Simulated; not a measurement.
# MoSe2: single-point calculation

MoSe2 (R3m, 9 atoms in the cell), computed with DFT PBE, scalar-relativistic, plane waves, PAW.

The structure derives from a Materials Project entry. The run did not end well. It belongs to a series of runs on one base structure; here: band edges sought over the zone.

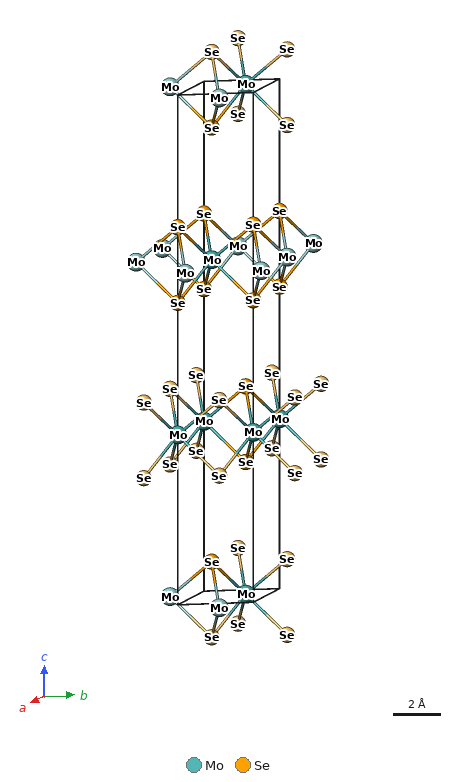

**Figure 1.** The structure as given in the input (ball-and-stick view of the cell of the calculation, seen slightly off an axis; neighbours outside the cell are drawn fainter).

## Input file
```yaml
crystal:
  lattice:
    - [3.320961175, 0.0, 0.0]
    - [-1.6604805875, 2.8760367425, 0.0]
    - [0.0, 0.0, 22.4872610592]
  atoms:
    - { symbol: Mo, position: [0.0, 0.0, 0.333220682] }
    - { symbol: Mo, position: [0.6666666667, 0.3333333333, 0.6665540153] }
    - { symbol: Mo, position: [0.3333333333, 0.6666666667, 0.9998873487] }
    - { symbol: Se, position: [0.3333333333, 0.6666666667, 0.2590192814] }
    - { symbol: Se, position: [0.6666666667, 0.3333333333, 0.0740930366] }
    - { symbol: Se, position: [0.0, 0.0, 0.5923526147] }
    - { symbol: Se, position: [0.3333333333, 0.6666666667, 0.40742637] }
    - { symbol: Se, position: [0.6666666667, 0.3333333333, 0.925685948] }
    - { symbol: Se, position: [0.0, 0.0, 0.7407597033] }
basis:
  ecutwfc: 420
kpoints:
  mp_grid: { grid: [12, 12, 2] }
  band_path: { path: [VBM, CBM], npoints: 2 }
hamiltonian:
  xc: pbe
scf:
  occupations: { method: gaussian, width: 0.02 }
output:
  forces: true
  stress: true
  eigenvalues: true
checkpoint:
  read: start.run
  write: ck
  compress: false
  write_wavefunctions: false
  write_every: 100000
```

Hardware: 1 thread of AMD EPYC 7571, 32 GiB of memory available, shared host.

Command:
```bash
dft run input.yaml --threads 1 --pin off --max-ram 2560MiB --backend cpu --events-out ev --progress --plain --runs-dir out
```

## Output
```
Engine: dft, x86_64-unknown-linux-gnu
Pseudopotentials: kind: paw
Pseudopotential: Mo, paw, valence charge 14, recommended cutoff 420 eV (normal), Mo.paw
Pseudopotential: Se, paw, valence charge 16, recommended cutoff 420 eV (normal), Se.paw
Functional definition: PBE
  parameter kappa = 0.804
  parameter beta = 0.06672455060314922
  exchange = pbe_x(kappa = kappa, mu = beta*pi^2/3)
  correlation = pbe_c(beta = beta)
Crystal: 9 atoms, lattice volume = 214.780 Å³
Basis set: ecut = 420 eV, 4263 PW (Γ), exchange–correlation on 48×48×320 points (8 copies of the dense FFT grid, shifted against one another)
Bands: 83, of which v1, the nominal top of the filled ones, is band 69 counted from 1 (68 counted from 0)
Symmetry: 18 space group operations
Space group: R3m (ITA 160), of the structure as read, at distance tolerance 6.0e-5 Å
k-points: 38 of 288 (time reversal used)
Non-local potential: Mo, projectors of the file, l = 0: 3, l = 1: 2, l = 2: 2, l = 3: 1
Non-local potential: Se, projectors of the file, l = 0: 2, l = 1: 2, l = 2: 3, l = 3: 1
PAW form: soft (Blöchl's): semilocal exchange-correlation on the pseudo side does not see the compensation charge
PAW one-centre angular grid: Mo, 590 points (default); XC on 64 Gauss nodes
PAW one-centre angular grid: Se, 590 points (default); XC on 64 Gauss nodes
Initial density: read from a saved state, or passed on in memory by an earlier SCF of this step, an earlier step, the calling program or the single point that the run made first
Stability of the state it starts from, as read at its close in the unpolarized treatment: not read negative (Ritz values of 1 − χ₀K, real part plus size of imaginary part, from 0.95 to 1.1, by its mixing steps under the symmetry group of the SCF that read it)
Initial wavefunctions: pseudopotential atomic-orbital guess
Functional: x = pbe(κ = 0.804, μ = 0.2195149727645171), c = pbe(β = 0.06672455060314922)
iter 1 solved again at ethr=3.15e-8 eV; its pass at ethr=3.10e-3 eV (dr2=4.34e-5 eV) is discarded
SCF iter   1: F=—  HF=-47688.696583 eV  |F-HF|=—  |Δ(HF+E_count)|=         —  Δρ=4.01e-6  dr2=4.51e-8  ethr=3.15e-8  ⟨swp⟩=4.1  Hψ=21958  notcnv=0
preconditioner: auto → Resta (q_TF=auto, 2.534 Å⁻¹)  ε∞=6.2  [insulator: Δε(μ)=1.436 eV  Ē_g=8.145 eV  σ=0.020 eV  W_gap=1.00  n_scr=72 (ndim 8)  ℏωp=18.6 eV  f_vac=0.198  D(μ)=0.00/eV (n_scr^D=0)  ε∞_Penn≈6.2]
SCF iter   2: F=-47688.696582 eV  HF=-47688.696582 eV  |F-HF|=7.52e-8  |Δ(HF+E_count)|=   4.65e-7  Δρ=2.38e-6  dr2=1.27e-8  ethr=3.27e-11  ⟨swp⟩=7.7  Hψ=12161  notcnv=0
SCF 1 converged in 2 iterations: F = -47688.696582 eV  dr2 = 1.27e-8
  greatest PAW one-centre occupation: 1.000 electrons in one spin orbital (limit 2), on the Se atom at site 8 (counted from 0), in its partial waves of l = 2
NSCF: frozen V_eff on 34 k-points
NSCF: frozen V_eff on 34 k-points
```

## Outcome

| quantity | value |
| --- | --- |
| outcome | stopped at the time limit |
| space group (tolerance 0.01 Å) | R3m (160) |
| wall time | 4 min |
| peak memory | 0.79 GiB |

## What went wrong

The run was cut off by its time limit, so the output is incomplete.
